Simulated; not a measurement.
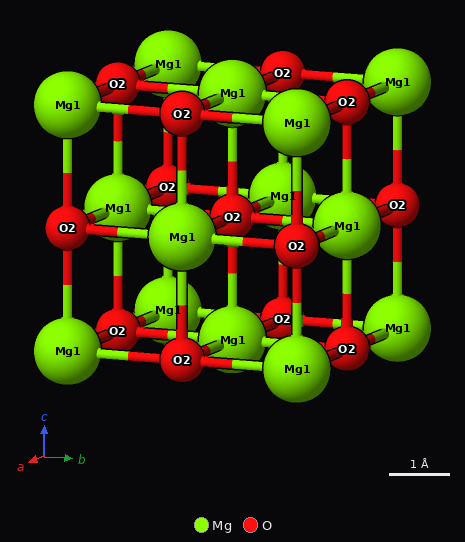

The structure (ball-and-stick view of the cell 4 times as large as that of the calculation, set on its symmetry axes, seen slightly off an axis; atoms are numbered from 1 in the order of the input).

**Two runs on MgO**

System: MgO (Fm-3m, 2 atoms in the cell).
Method of run A: DFT, r2SCAN, plane waves, PAW, no spin polarisation.

The structure derives from an entry of the Crystallography Open Database. The geometry comes from this level: r2SCAN. Text and figures count atoms from 1; the logs count them from 0 in places.

## Input file, run A
```yaml
crystal:
  lattice:
    - [0.0, 2.1021680266, 2.1021680266]
    - [2.1021680266, 0.0, 2.1021680266]
    - [2.1021680266, 2.1021680266, 0.0]
  atoms:
    - { symbol: Mg, position: [0.0, 0.0, 0.0] }
    - { symbol: O, position: [0.5, 0.5, 0.5] }
kpoints:
  mp_grid: { grid: [8, 8, 8] }
hamiltonian:
  xc: r2scan
scf:
  occupations: { method: fixed }
  n_extra_bands: 4
output:
  forces: true
  stress: true
  eigenvalues: true
```

Command:
```bash
dft run input.yaml --threads 2 --pin off --max-ram 3686MiB --backend cpu --events-out ev --progress --plain --runs-dir out
```

Hardware: 2 threads of Arm Neoverse V1, 24 GiB of memory available, shared host.

## Output, shortened to warnings, some set-up lines, iterations and results (run A)
```
Basis set: ecut = 500 eV, 459 PW (Γ), exchange–correlation on 96×96×96 points (64 copies of the dense FFT grid, shifted against one another)
Symmetry: 48 space group operations
k-points: 29 of 512
Initial density: superposition of atomic densities (neutral atoms: chi_scale 0, normalization atom), corrected by the library's trained network
[...]
SCF iter   1: F=—  HF=-2498.250874 eV  |F-HF|=—  |Δ(HF+E_count)|=         —  Δρ=9.84e-3  dr2=1.04e-2  dr2_τ=7.15e-2  ethr=1.77e-3  ⟨swp⟩=4.7  Hψ=1841  notcnv=0  defer=48
SCF iter   2: F=—  HF=-2498.334939 eV  |F-HF|=—  |Δ(HF+E_count)|=   8.41e-2  Δρ=4.72e-3  dr2=1.63e-3  dr2_τ=2.34e-4  ethr=6.48e-5  ⟨swp⟩=2.9  Hψ=909  notcnv=0  defer=56
SCF iter   3: F=—  HF=-2498.334992 eV  |F-HF|=—  |Δ(HF+E_count)|=   5.27e-5  Δρ=9.64e-4  dr2=8.69e-5  dr2_τ=1.43e-5  ethr=1.02e-5  ⟨swp⟩=3.0  Hψ=519  notcnv=0  defer=56
SCF iter   4: F=—  HF=-2498.334987 eV  |F-HF|=—  |Δ(HF+E_count)|=   5.11e-6  Δρ=2.19e-4  dr2=5.78e-6  dr2_τ=8.89e-7  ethr=5.43e-7  ⟨swp⟩=2.0  Hψ=440  notcnv=0  defer=31
SCF iter   5: F=-2498.334985 eV  HF=-2498.334985 eV  |F-HF|=7.26e-8  |Δ(HF+E_count)|=   1.58e-6  Δρ=2.84e-5  dr2=7.35e-8  dr2_τ=1.95e-8  ethr=3.61e-8  ⟨swp⟩=2.0  Hψ=453  …
SCF iter   6: F=-2498.334985 eV  HF=-2498.334985 eV  |F-HF|=9.03e-10  |Δ(HF+E_count)|=   9.59e-8  Δρ=8.56e-6  dr2=2.63e-9  dr2_τ=1.08e-9  ethr=4.60e-10  ⟨swp⟩=4.3  Hψ=1686  …
SCF 1 converged in 6 iterations: F = -2498.334985 eV  dr2 = 2.63e-9
SCF converged after 6 iterations
Free energy (F): -2498.334985 eV
Harris-Foulkes:  -2498.334985 eV  (|F-HF|=9.03e-10)
Internal energy: -2498.334985 eV  (E = F + TS)
E sigma→0 (E₀):  -2498.334985 eV
Fermi energy:    7.786036 eV
--- Per-component energies (eV) ---
  E_band       = -311.230624
  E_kinetic    = 256.748408
  E_local      = -1601.533155  (includes V_loc(G=0)·N_el)
  E_nonlocal   = 142.538520
  E_hartree    = 554.982384
  E_xc         = -103.293949
  E_vxc        = -149.070909  (∫ρ·V_xc dr)
  E_paw        = -455.984027  (= ΣΔE_a)
  E_vpaw       = -79.515478  (= ΣTr[D̂ρ^β])
  E_aug_tail   = 0.001032  (compensation charges beyond the density's cutoff)
  E_vtau       = 9.637004  (kinetic-family band-sum trace: ∫τ·v_τ [+ j·A + Jᵃ·Aᵃ] dr)
  E_ewald      = -1291.736050
  E_core_change = -0.058149  (= ΣΔE_core)
  E_smearing   = -0.000000  (= −TS)
  E_closure    = 0.000000  (closes the sum)
  Σ components = -2498.334985   (vs F -2498.334985, Δ=0.00e0)
--- Forces (eV/Å), atoms counted from 1 ---
  atom   1  Mg    -0.00000000     0.00000000    -0.00000000
  atom   2  O      0.00000000    -0.00000000    -0.00000000
  max |Σ_I F_I| component: 1.09e-29 eV/Å
--- Stress (GPa, compression-positive) ---
        0.014028      -0.000000      -0.000000
        0.000000       0.014028      -0.000000
       -0.000000       0.000000       0.014028
  P = ⅓ Tr σ = 0.0140 GPa (0.140 kbar)
```

The input of run B differs as follows (lines with − go, lines with + come):
```diff
-    - [0.0, 2.1021680266, 2.1021680266]
-    - [2.1021680266, 0.0, 2.1021680266]
-    - [2.1021680266, 2.1021680266, 0.0]
+    - [0.0, 2.0809325543, 2.0809325543]
+    - [2.0809325543, 0.0, 2.0809325543]
+    - [2.0809325543, 2.0809325543, 0.0]
```

Predict how the results change.

With the same functional and potentials, run B lies 4.6 meV per atom higher. The gap on the mesh goes from 5.68 to 6.00 eV. The pressure goes from 0.01 to 5.42 GPa. The volume per atom goes from 9.29 to 9.01 Å³. The cell is scaled evenly with the atoms at fixed fractional positions, so −ΔP/Δ ln V estimates the bulk modulus midway between the two volumes: about 180 GPa. The number of SCF iterations is the same.

## Output, shortened to warnings, some set-up lines, iterations and results (run B)
```
Basis set: ecut = 500 eV, 459 PW (Γ), exchange–correlation on 96×96×96 points (64 copies of the dense FFT grid, shifted against one another)
Symmetry: 48 space group operations
k-points: 29 of 512
Initial density: superposition of atomic densities (neutral atoms: chi_scale 0, normalization atom), corrected by the library's trained network
[...]
SCF iter   1: F=—  HF=-2498.237361 eV  |F-HF|=—  |Δ(HF+E_count)|=         —  Δρ=9.79e-3  dr2=9.25e-3  dr2_τ=7.64e-2  ethr=1.77e-3  ⟨swp⟩=4.7  Hψ=1843  notcnv=0  defer=48
SCF iter   2: F=—  HF=-2498.325721 eV  |F-HF|=—  |Δ(HF+E_count)|=   8.84e-2  Δρ=4.63e-3  dr2=1.64e-3  dr2_τ=1.92e-4  ethr=5.78e-5  ⟨swp⟩=3.0  Hψ=918  notcnv=0  defer=56
SCF iter   3: F=—  HF=-2498.325782 eV  |F-HF|=—  |Δ(HF+E_count)|=   6.10e-5  Δρ=1.02e-3  dr2=6.15e-5  dr2_τ=1.06e-5  ethr=1.02e-5  ⟨swp⟩=3.0  Hψ=640  notcnv=0  defer=56
SCF iter   4: F=—  HF=-2498.325785 eV  |F-HF|=—  |Δ(HF+E_count)|=   2.99e-6  Δρ=2.38e-4  dr2=9.08e-6  dr2_τ=9.35e-7  ethr=3.84e-7  ⟨swp⟩=2.5  Hψ=552  notcnv=0  defer=56
SCF iter   5: F=-2498.325782 eV  HF=-2498.325782 eV  |F-HF|=1.22e-7  |Δ(HF+E_count)|=   2.67e-6  Δρ=3.26e-5  dr2=6.02e-8  dr2_τ=2.71e-8  ethr=5.67e-8  ⟨swp⟩=2.0  Hψ=439  …
SCF iter   6: F=-2498.325782 eV  HF=-2498.325782 eV  |F-HF|=4.39e-10  |Δ(HF+E_count)|=   1.34e-7  Δρ=9.28e-6  dr2=3.92e-9  dr2_τ=9.90e-10  ethr=3.76e-10  ⟨swp⟩=4.8  Hψ=1729  …
SCF 1 converged in 6 iterations: F = -2498.325782 eV  dr2 = 3.92e-9
SCF converged after 6 iterations
Free energy (F): -2498.325782 eV
Harris-Foulkes:  -2498.325782 eV  (|F-HF|=4.39e-10)
Internal energy: -2498.325782 eV  (E = F + TS)
E sigma→0 (E₀):  -2498.325782 eV
Fermi energy:    8.167722 eV
--- Per-component energies (eV) ---
  E_band       = -304.793463
  E_kinetic    = 257.678916
  E_local      = -1582.272449  (includes V_loc(G=0)·N_el)
  E_nonlocal   = 142.599993
  E_hartree    = 548.162750
  E_xc         = -103.595943
  E_vxc        = -149.457318  (∫ρ·V_xc dr)
  E_paw        = -455.923933  (= ΣΔE_a)
  E_vpaw       = -79.288429  (= ΣTr[D̂ρ^β])
  E_aug_tail   = 0.000973  (compensation charges beyond the density's cutoff)
  E_vtau       = 9.619913  (kinetic-family band-sum trace: ∫τ·v_τ [+ j·A + Jᵃ·Aᵃ] dr)
  E_ewald      = -1304.917940
  E_core_change = -0.058149  (= ΣΔE_core)
  E_smearing   = -0.000000  (= −TS)
  E_closure    = 0.000000  (closes the sum)
  Σ components = -2498.325782   (vs F -2498.325782, Δ=0.00e0)
--- Forces (eV/Å), atoms counted from 1 ---
  atom   1  Mg    -0.00000000     0.00000000     0.00000000
  atom   2  O      0.00000000    -0.00000000     0.00000000
  max |Σ_I F_I| component: 1.33e-29 eV/Å
--- Stress (GPa, compression-positive) ---
        5.419544      -0.000000      -0.000000
       -0.000000       5.419544       0.000000
       -0.000000      -0.000000       5.419544
  P = ⅓ Tr σ = 5.4195 GPa (54.195 kbar)
```

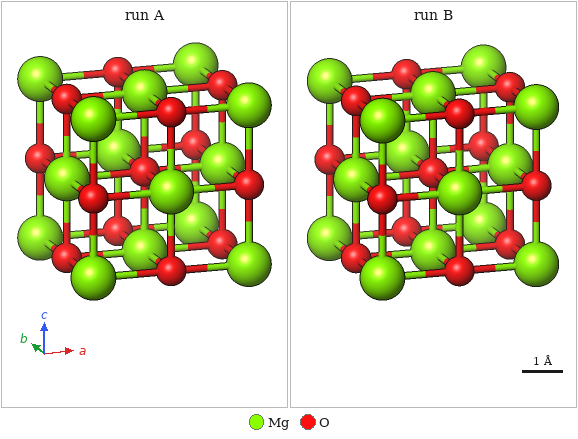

The two input geometries at one scale (ball-and-stick view of the cell 4 times as large as that of the calculation, set on its symmetry axes, seen slightly off an axis). The atoms keep their places relative to the cell (all moves are under 0.005 Å). The drawn cell changes as follows: a = b = c 4.204 → 4.162 Å (−1.0 %); the volume changes by −3.0 %. Among the contacts that change: Mg–O 2.102 → 2.081 Å.

## The two runs side by side

| quantity | run A | run B |
| --- | --- | --- |
| outcome | converged | converged |
| free energy per atom (eV) | −1249.1675 | −1249.1629 |
| gap on the mesh (eV) | 5.68 | 6.00 |
| pressure (GPa) | 0.01 | 5.42 |
| volume per atom (Å³) | 9.29 | 9.01 |
| largest force (eV/Å) | 0.000 | 0.000 |
| SCF iterations | 6 | 6 |
| irreducible k-points | 29 | 29 |
| plane waves at Γ | 459 | 459 |
| wall time (shared host) | 0.95 s | 0.96 s |

For run B: The cell is under a pressure of 5.4 GPa at this level, so it is not at its volume of zero pressure.
